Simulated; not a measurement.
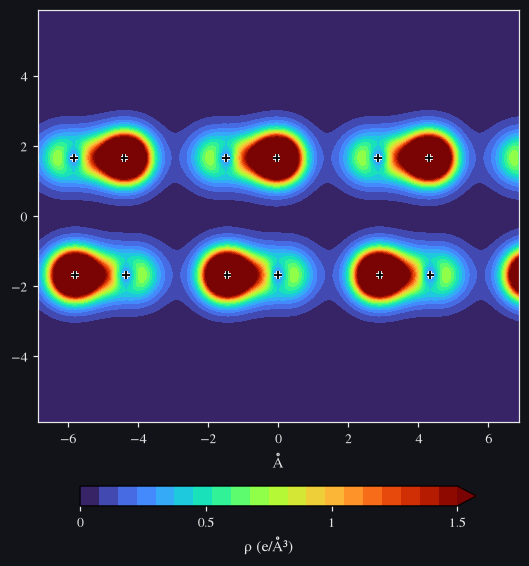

The valence pseudo-density on a plane through atoms (crosses mark nuclei in the plane).

Method: DFT PBE+D3(BJ), scalar-relativistic, plane waves, PAW.

Candidates:
A. ZnO (slab), a = 3.81 Å, b = 3.89 Å, c = 30.00 Å, α = 90.00°, β = 90.00°, γ = 90.00°. Changed on purpose from its base cell (strain along x -0.020, atoms relaxed).
B. BN (slab), a = 7.52 Å, b = 7.52 Å, c = 24.80 Å, α = 90.00°, β = 90.00°, γ = 120.00°. 

Question: Which system is this?

Answer: Candidate B: BN on the (110) plane of the calculation cell, a cut from vacuum to vacuum, which holds B and N. B–N (1.45 Å): the density is about 1.8 e/Å³ at the midpoint.

Timing: of two timed runs behind this, the shorter took 8.5 s of wall time and the longer 48 s, on 2 to 4 threads of AMD EPYC 9R45 (Zen 5) or Intel Xeon 6975P-C (Granite Rapids). Shared hosts; development build.
